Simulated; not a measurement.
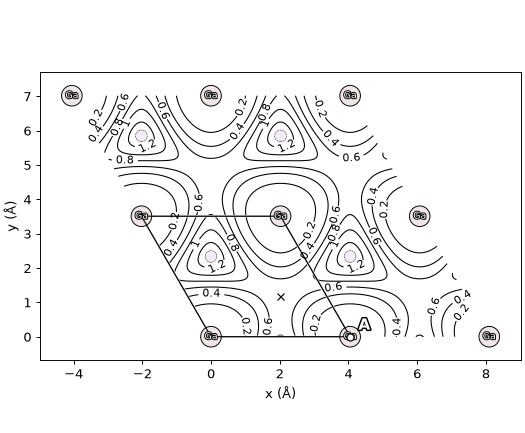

Cl on a GaAs(001) slab cut from the P6_3mc phase, its upper half relaxed before the scan (8 atoms of substrate and one adsorbate in a 1 × 1 cell). Cl is moved over the surface cell; relaxed at each place: the height of the adsorbate's atoms; substrate rigid; the origin of the map has the adsorbate above Ga8. Places are given modulo a cell vector. The map is drawn in real space over the plane of the surface. The grid has 9 × 9 points; 18 points were computed and 62 follow by symmetry. At 1 point there is no value. Energies: eV, counted from the lowest grid point. With one adsorbate in each 1 × 1 cell, its nearest image is 4.0 Å away, so neighbouring adsorbates interact. All numbers below come from an electronic-structure code, DFT PBE, scalar-relativistic, plane waves, PAW. Settings: cutoff 420 eV, k-mesh 9×9×1, gaussian smearing 0.05 eV, spin-polarised.

Drawn: contour lines labelled in eV, crosses at grid points without a value, labelled circles for the atoms of the top layer and small ones for the second layer, the outline of one cell of the 2 × 2 shown, the point A. Between grid points the surface is interpolated.

> What is the easiest way out of the well at A, and how high is the barrier?

The easiest path leads from the well at the top site over a surface Ga atom, (0/9, 0/9) of the cell vectors to its copy one period on. Its highest point lies about 0.7 eV above the bottom of the first well on the interpolated surface, at about (0.82, 0.41) of the cell vectors. This is the barrier on the constrained surface; relaxing the other coordinates would change it.

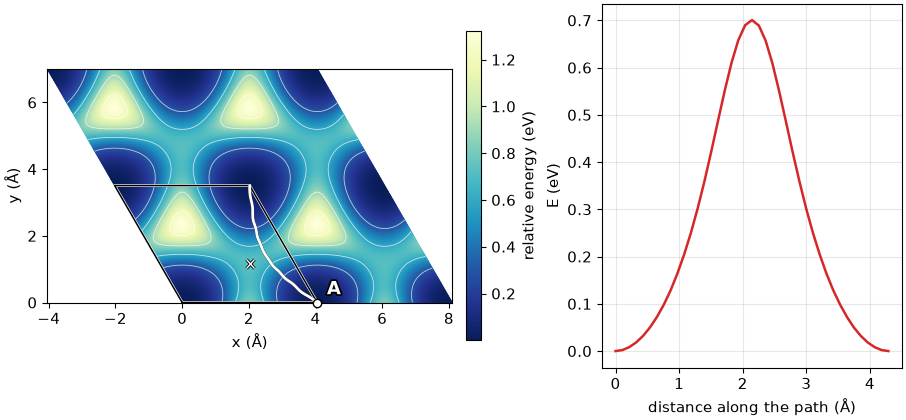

Drawn: a smooth colour map with a few white contour lines, crosses at grid points without a value, a line along the lowest path, the outline of one cell of the 2 × 2 shown, the energy along the path at the right. Between grid points the surface is interpolated.

PAW datasets: the set soft_1.

Time and hardware: a run of the calculation behind this (9 atoms in its input) took 83 min of wall time on 4 threads of Arm Neoverse V2. Launch command: `dft run input.yaml --threads 4 --pin off --max-ram 12288MiB --backend cpu --events-out ev --progress --plain --runs-dir out`. The host was shared, and the program was a development build.
